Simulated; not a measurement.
AlAs: several calculations on one system

**1. One mode**

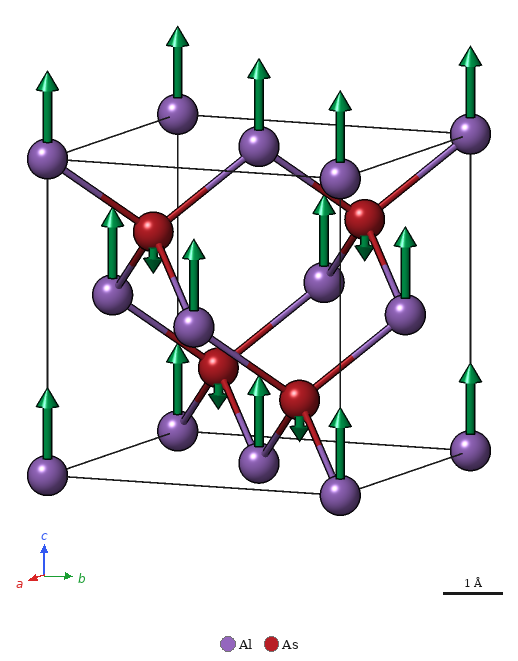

One vibrational mode of solid AlAs relaxed at 12 GPa at the zone centre. The green arrows are the displacements of the atoms (eigenvector over the root of the mass), of arbitrary overall length and sign. A ball-and-stick model of the conventional cell (4 times the calculation's cell), seen slightly off an axis. Lengths and directions refer to the drawn axes.

The calculation used DFT PBE, scalar-relativistic, plane waves, PAW. (plane-wave cutoff 420 eV; k-point mesh 8 × 8 × 8; occupations fixed; target pressure 12 GPa; no spin polarisation)

Frequencies are those without the non-analytic (LO–TO) term.

> What mode is this, and where does it lie in the spectrum?

This is the T₂ mode (triply degenerate; one member of the set is drawn) at 402 cm⁻¹, the only optical level, infrared- and Raman-active by symmetry. The Al sublattice moves against the As sublattice, along c; the kinetic energy is shared as Al 74 %, As 26 %. Its infrared intensity is 15 (D/Å)²/amu for the set. The value is the transverse one; the longitudinal partner lies at 437 cm⁻¹.

**2. Softest mode**

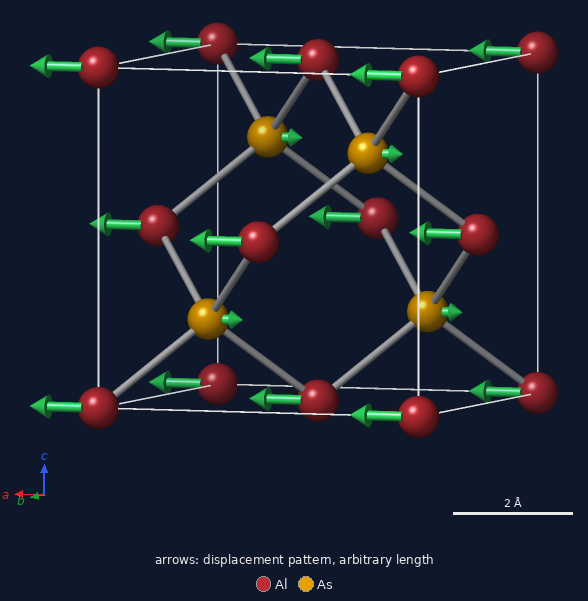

The lowest optical mode of solid AlAs relaxed at −1 GPa, space group F-43m (No. 216), at the zone centre. Displacements are drawn as green arrows; their common scale and sign are arbitrary. The picture is a ball-and-stick view of the conventional cell (4 times the calculation's cell), seen from a free direction. Lengths and directions refer to the drawn axes.

Level of theory: DFT PBE, scalar-relativistic, plane waves, PAW.

Input
```yaml
crystal:
  lattice:
    - [0.0, 2.8788106819, 2.8788106819]
    - [2.8788106819, 0.0, 2.8788106819]
    - [2.8788106819, 2.8788106819, 0.0]
  atoms:
    - { symbol: Al, position: [0.0, 0.0, 0.0] }
    - { symbol: As, position: [0.75, 0.75, 0.75] }
basis:
  ecutwfc: 420
kpoints:
  mp_grid: { grid: [8, 8, 8] }
hamiltonian:
  xc: pbe
scf:
  occupations: { method: fixed }
output:
  eigenvalues: true
phonons:
  method: dfpt
  dielectric: true
  rigid_motions: translations
  eigenvectors: true
```

Launched with:
```bash
dft run input.yaml --threads 1 --pin off --max-ram 3072MiB --backend cpu --events-out ev --progress --plain --runs-dir out
```

Frequencies are those without the non-analytic (LO–TO) term.

### Is this crystal at a minimum with respect to the drawn distortion?

Yes: this softest mode has a real frequency, and so have all others here. That speaks for this wave vector alone: the rest of the zone isn't judged here. This is the T₂ mode (triply degenerate; one member of the set is drawn) at 42.1 meV, the only optical level, infrared- and Raman-active by symmetry. The Al sublattice moves against the As sublattice, along a; the kinetic energy is shared as Al 74 %, As 26 %. Its infrared intensity is 16 (D/Å)²/amu for the set. The value is the transverse one; the longitudinal partner lies at 375 cm⁻¹.

**3. Softest mode**

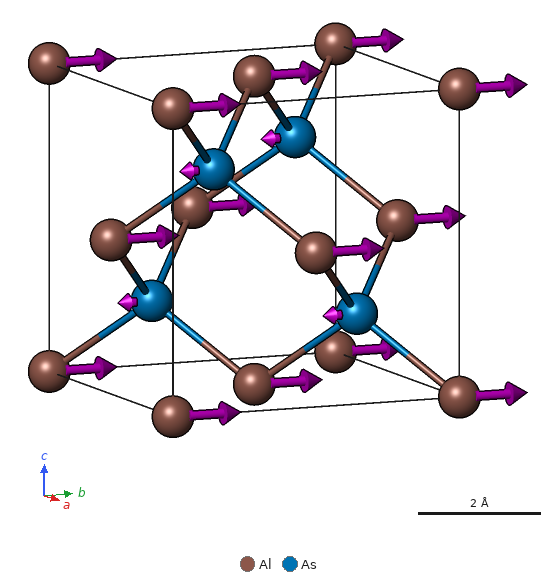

The lowest optical mode of a crystal of AlAs relaxed at 40 GPa, space group F-43m (No. 216), at the zone centre. Displacements are drawn as purple arrows; their common scale and sign are arbitrary. The picture is a ball-and-stick view of the conventional cell (4 times the calculation's cell), seen slightly off an axis. Lengths and directions refer to the drawn axes.

Theory: DFT PBEsol, scalar-relativistic, plane waves, PAW. (plane-wave cutoff 420 eV; k-point mesh 10 × 10 × 10; occupations fixed; target pressure 40 GPa; no spin polarisation)

Frequencies are those without the non-analytic (LO–TO) term.

**Is the structure stable against all modes at this point?**

Yes: this softest mode has a real frequency, and so have all others here. That speaks for this wave vector alone: the rest of the zone isn't judged here. This is the T₂ mode (triply degenerate; one member of the set is drawn) at 61.2 meV, the only optical level, infrared- and Raman-active by symmetry. The Al sublattice moves against the As sublattice, along b; the kinetic energy is shared as Al 74 %, As 26 %. Its infrared intensity is 14 (D/Å)²/amu for the set. The value is the transverse one; the longitudinal partner lies at 525 cm⁻¹.

Wall times: PBE phonon run (2 runs), 39 to 64 s each; PBEsol phonon run, 62 s. They ran on one thread of various AMD EPYC and Intel Xeon processors. Each time covers all that its run computed. The hosts were shared with other jobs. The program was a development build.
